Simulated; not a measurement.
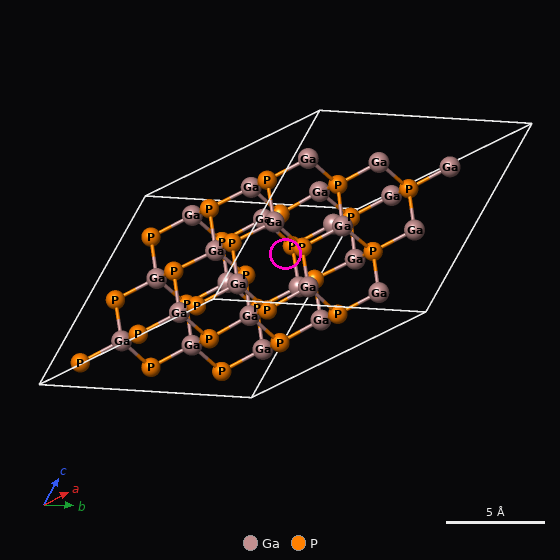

The figure gives a ball-and-stick picture of the atoms, viewed from a general direction. The lines enclose the supercell; boundary atoms appear with their images. The host is GaP, in a cell of 54 sites, and the cell carries a charge of -2. A ring marks the defect's site.

Which defect is modelled here, and what are its neighbours?

A gallium vacancy. Around the empty site lie four P at about 2.3 Å.

Level of theory and settings: DFT PBE, scalar-relativistic, plane waves, PAW, a basis cut at 420 eV, a 1×1×1 mesh of k-points, Gaussian smearing of 0.01 eV, collinear spins.

Is there a net spin in the supercell?

Yes, a net moment of 1.0 μB per cell in this solution.

The atoms were relaxed in the host's cell with DFT PBE, scalar-relativistic, plane waves, PAW.

Run time: the PBE relaxation behind this (53 atoms in its input) took 1.9 min of wall time on 4 threads of Arm Neoverse N1, with a peak memory of 2.1 GiB. The machine was shared with other jobs. The program was a development build.
